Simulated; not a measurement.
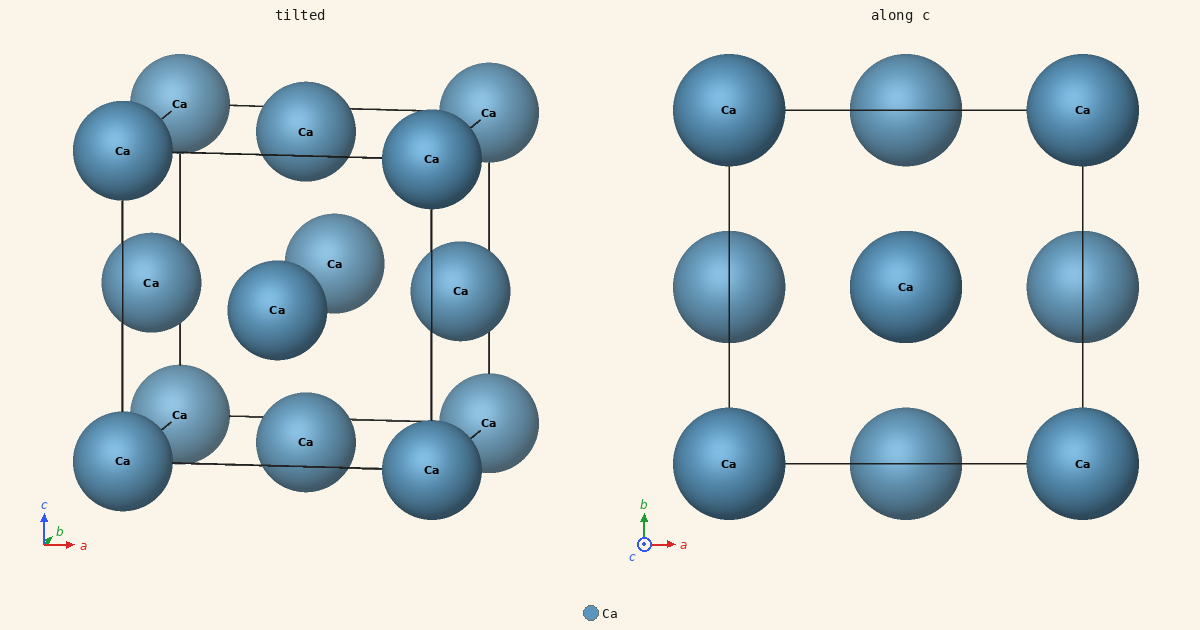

The image is a spheres-only drawing of a crystal, viewed slightly off an axis and along the c axis. The outline marks the conventional unit cell.

Ca, face-centred cubic (Cu type), space group Fm-3m (No. 225), a = 5.525 Å, b = 5.525 Å, c = 5.525 Å, α = 90.00°, β = 90.00°, γ = 90.00°. Provenance: a measured structure from the Crystallography Open Database. Earlier steps of the study may have refined or changed the cell and positions. The program was used for an electronic-structure calculation on it.

This one geometry was computed with an electronic-structure code (DFT, plane waves, PAW) at three levels of theory: PBEsol, PBE and r2SCAN.

Question: How does the band gap change with the level of theory?

Answer: All levels give a metal.

Question: Collect the results in a table.

Answer:
| level | cutoff (eV) | k-mesh of the run's cell | gap (eV) | pressure (GPa) |
| --- | --- | --- | --- | --- |
| PBEsol | 420 | 14×14×14 | metal | -0.6 |
| PBE | 420 | 14×14×14 | metal | 0.0 |
| r2SCAN | 500 | 14×14×14 | metal | 0.4 |

Gaps are taken on the k-mesh or band path of each run.

Wall times: PBE single point, 9.5 s; PBEsol single point, 9.6 s; r2SCAN single point, 25 s. They ran on one thread of Arm Neoverse V1. Launch command: `dft run input.yaml --threads 1 --pin off --max-ram 2560MiB --backend cpu --events-out ev --progress --plain --runs-dir out`. This isn't a like-for-like benchmark. The hosts were shared, and the program was a development build.
